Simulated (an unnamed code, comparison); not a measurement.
System: Au₂Pb, space group Pbcn (No. 60).

How it was computed, with the unnamed code: density functional and related methods for the ideal system with static nuclei, beside a published experiment.

- measurement temperature: 6.76 K
- method: LDA
- wave cutoff: 420 eV
- k mesh: 6x6x4

The measurement: synchrotron powder X-ray diffraction, Rietveld; powder.

What does the calculation give for the comparison of calculated and measured values of the lattice constant? The cases: a; b; c.

The mean deviation, computed less measured, is −0.03 Å and the mean absolute deviation 0.03 Å; every computed value is too low. The largest miss is that of b: 5.54 computed against 5.58 Å measured. The values, computed (measured): a 7.87 (7.90); b 5.54 (5.58); c 11.16 (11.19).

| value | computed lattice constant (Å) | measured |
| --- | --- | --- |
| a | 7.87 | 7.90 |
| b | 5.54 | 5.58 |
| c | 11.16 | 11.19 |

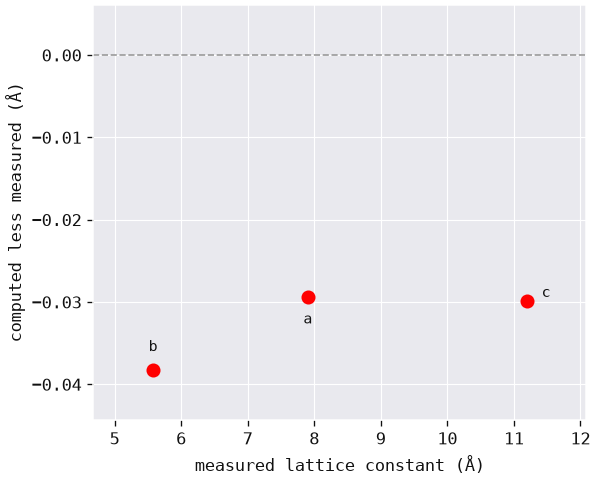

The deviations are plotted against the measured values.

Notes kept with the whole set of runs made for this paper; some concern runs or levels that aren't shown here:
- Cells, moduli and phonons were computed without spin-orbit coupling.
- Plain PBE (with or without D3, U or spin-orbit coupling) is not among the levels shown.
- r2SCAN is not among the levels shown.

Run times: 6 of the runs behind this (unnamed code; inputs of 24 atoms) took 18 s to 11 min of wall time each (median 5.1 min), on 8 threads of Intel Xeon at 2.5 GHz (Skylake/Cascade Lake). Among them: LDA single point, 18 s; LDA cell relaxation (2 runs), 5 to 11 min each. The times give a sense of scale, and aren't a controlled comparison. The hosts were shared, and the unnamed code was a development build.
